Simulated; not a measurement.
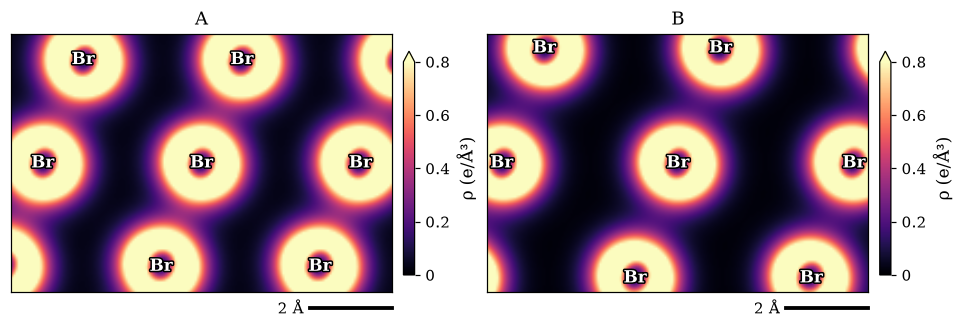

Br. The valence pseudo-density of two cells that differ in size and shape, on the (010) plane of each (indices in the axes of the calculation cell), at one length scale and on one colour scale: B has 33.3 Å³ an atom and A 24.6.

These are results of DFT PBE+D3(BJ), scalar-relativistic, plane waves, PAW, not measurements.

In a PAW calculation such maps are meaningful between the atoms, not at the nuclei.

The larger cell:

```cif
data_structure
_symmetry_space_group_name_H-M 'P 1'
_symmetry_Int_Tables_number 1
_cell_length_a 4.2867
_cell_length_b 4.2867
_cell_length_c 4.2867
_cell_angle_alpha 139.243
_cell_angle_beta 139.243
_cell_angle_gamma 59.005
_cell_volume 33.25
loop_
_atom_site_label
_atom_site_type_symbol
_atom_site_fract_x
_atom_site_fract_y
_atom_site_fract_z
_atom_site_occupancy
Br1 Br 0.00000 0.00000 0.00000 1
```

The smaller cell: a = 3.866 Å, b = 3.866 Å, c = 3.826 Å, α = 138.88°, β = 138.88°, γ = 58.30°.

### What does the compression do to the bonding and the properties?

From the larger cell to the smaller, the shortest Br–Br contact goes from 2.99 to 2.70 Å, and the density at its midpoint from 0.21 to 0.35 e/Å³, the ELF there from 0.25 to 0.35; the pressure goes from −3.7 to 8 GPa.

Of two timed runs behind this (PBE+D3(BJ) single point), the shorter took 9.4 s of wall time and the longer 26 s, on one thread of Intel Xeon 6975P-C (Granite Rapids). Launch command: `dft run input.yaml --threads 1 --pin off --max-ram 2048MiB --backend cpu --events-out ev --progress --plain --runs-dir out`. The hosts were shared with other jobs. The program was a development build.
